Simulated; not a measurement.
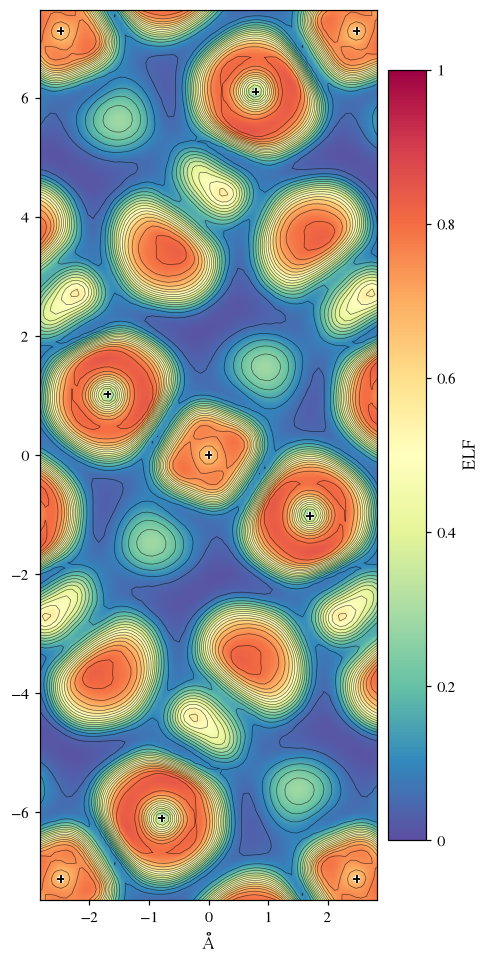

The ELF on a plane through atoms (crosses mark nuclei in the plane).

Level of theory: DFT r2SCAN, scalar-relativistic, plane waves, PAW.

Candidates:
A. Ge, a = 5.67 Å, b = 5.67 Å, c = 5.67 Å, α = 90.00°, β = 90.00°, γ = 90.00°. Space group Fd-3m; a structure from a database of computed crystals, not necessarily the ambient phase.
B. InP$_{3}$, a = 7.48 Å, b = 7.48 Å, c = 10.11 Å, α = 90.00°, β = 90.00°, γ = 120.00°. Space group R-3m.
C. V$_{3}$O$_{5}$, a = 10.03 Å, b = 4.97 Å, c = 7.00 Å, α = 90.00°, β = 112.21°, γ = 90.00°. Space group C2/c; a structure from a database of computed crystals, not necessarily the ambient phase; started from the database_9 prototype, which need not be the ambient phase; spin-polarised.

**Which system is this?**

Candidate C: V$_{3}$O$_{5}$ on the (101) plane of the conventional cell, which holds V and O. V–O (1.98 Å): the ELF peaks at about 0.85 in the valence shell of O, 0.6 Å from its nucleus, and is about 0.15 at the midpoint (no localised pair shows between them).

Time and hardware: 3 timed runs behind this (r2SCAN cell relaxation; inputs of 2 to 16 atoms) needed 10 s to 15 min of wall time each, on 1 to 4 threads of various Arm Neoverse and Intel Xeon processors. The hosts were shared, and the program was a development build.
